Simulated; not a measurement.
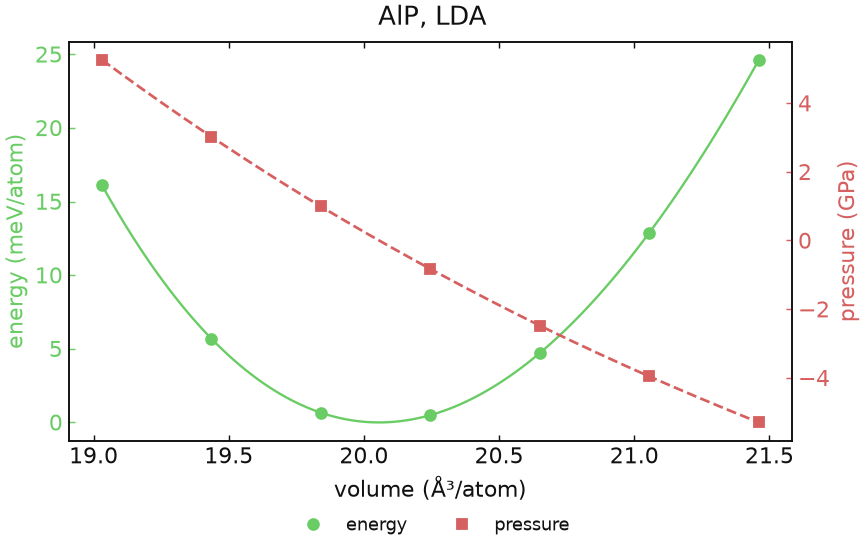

Computed with an electronic-structure code: plane-wave DFT, no spin polarisation; energies at scaled volumes of the given cell, shape and fractions fixed, counted from the fit's minimum, third-order Birch-Murnaghan fit. Level: LDA.

k mesh 8×8×8; occupations Fermi–Dirac; smearing width 0.05 eV; potentials built-in PAW; wave cutoff 420 eV; density cutoff 1680 eV.

Cell as given: a = 3.854 Å, b = 3.854 Å, c = 3.854 Å, α = 60.00°, β = 60.00°, γ = 60.00°; 2 atoms.

Figure. Energy and pressure against volume for AlP, space group F-43m (No. 216).

A third-order Birch–Murnaghan fit gives V0 = 20.06 Å³/atom, B0 = 90.1 GPa and B′ = 4.2. The energy is 16.11 meV/atom at volume 19.03 Å³/atom and 24.60 meV/atom at 21.46 Å³/atom; the lowest computed point is at volume 20.25 Å³/atom (0.49 meV/atom). The pressure falls from 5.26 GPa at volume 19.03 Å³/atom to −5.30 GPa at 21.46 Å³/atom, and changes sign near 20.06 Å³/atom.

Timing: a run of the LDA equation of state behind this (2 atoms in its input) took 6.6 s of wall time on one thread of Intel Xeon at 2.3 GHz. The host was shared with other jobs. The program was a development build.
